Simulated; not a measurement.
NaFeAs (slab)

Input file:

```
crystal:
  lattice:
    - [3.8213963398, 0.0, 0.0]
    - [0.0, 3.8213963398, 0.0]
    - [0.0, 0.0, 26.377607671]
  atoms:
    - { symbol: Na, position: [0.5, 0.0, 0.2843320779] }
    - { symbol: As, position: [0.0, 0.5, 0.3252063684] }
    - { symbol: Fe, position: [0.0, 0.0, 0.3729214522] }
    - { symbol: Fe, position: [0.5, 0.5, 0.3729214522] }
    - { symbol: As, position: [0.5, 0.0, 0.420636536] }
    - { symbol: Na, position: [0.0, 0.5, 0.4615108265] }
    - { symbol: Na, position: [0.5, 0.0, 0.5384891735] }
    - { symbol: As, position: [0.0, 0.5, 0.579363464] }
    - { symbol: Fe, position: [0.0, 0.0, 0.6270785478] }
    - { symbol: Fe, position: [0.5, 0.5, 0.6270785478] }
    - { symbol: As, position: [0.5, 0.0, 0.6747936316] }
    - { symbol: Na, position: [0.0, 0.5, 0.7156679221] }
basis:
  ecutwfc: 420
kpoints:
  mp_grid: { grid: [9, 9, 1] }
hamiltonian:
  xc: lda
scf:
  occupations: { method: gaussian, width: 0.1 }
output:
  forces: true
  eigenvalues: true
  write_density: true
  write_potential: true
  elf: true
  volumetric_format: npy
relax:
  adjacent_minimum: "off"
  f_tol: 0.02
  max_steps: 60
efield:
  axis: 3
  dipole_correction: true
```

Run with:

```sh
dft run input.yaml --threads 2 --pin off --max-ram 5120MiB --backend cpu --events-out ev --progress --plain --runs-dir out
```

The fields are those of the relaxed geometry.

Computed without spin polarisation.

Computed with an electronic-structure code, DFT LDA, scalar-relativistic, plane waves, PAW.

> What can the converged valence pseudo-density and electron localisation function tell about the bonding?

Fe–As (2.29 Å): ρ at the midpoint is about 0.59 e/Å³; the ELF is about 0.45 at the midpoint.
Na–Fe (3.02 Å): ρ at the midpoint is about 0.11 e/Å³, with its minimum of 0.08 e/Å³ about 1.2 Å from Na; the ELF is about 0.15 at the midpoint: no shared electron pair shows on this line.
Na–As (3.11 Å): ρ at the midpoint is about 0.13 e/Å³, with its minimum of 0.08 e/Å³ about 1.2 Å from Na; the ELF peaks at about 0.85 in the valence shell of As, 1.4 Å from its nucleus, and is about 0.70 at the midpoint.

> Does the calculation make it a metal, or give it a gap?

It has no gap at the Fermi level at this level of theory.

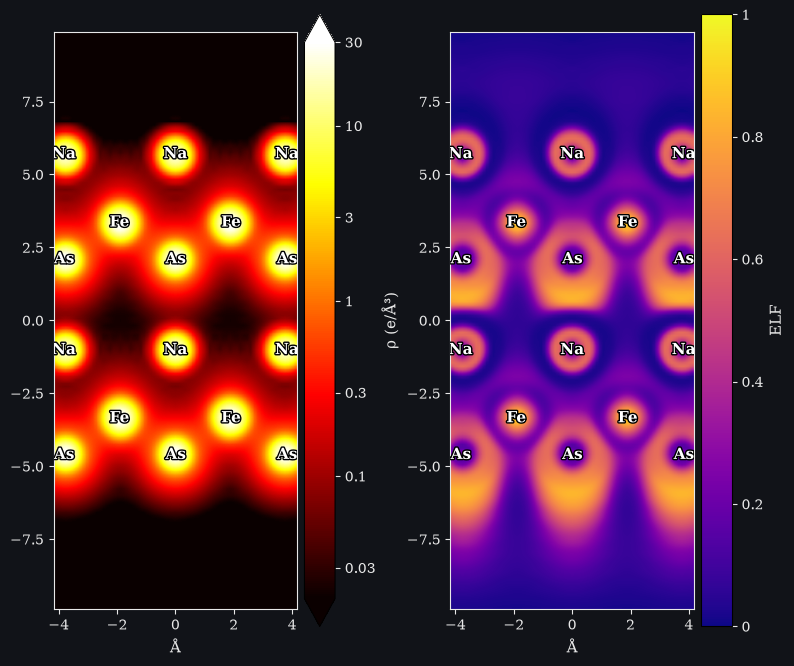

Computed valence pseudo-density and electron localisation function on the (100) plane of the calculation cell, a cut from vacuum to vacuum, in this order. 

Run time: the LDA relaxation behind this (12 atoms in its input) needed 2.8 min (wall time) on 2 threads of Intel Xeon at 2.5 GHz (Skylake/Cascade Lake), with a peak memory of 0.95 GiB. The host was shared, so the time is rough. The program was a development build.
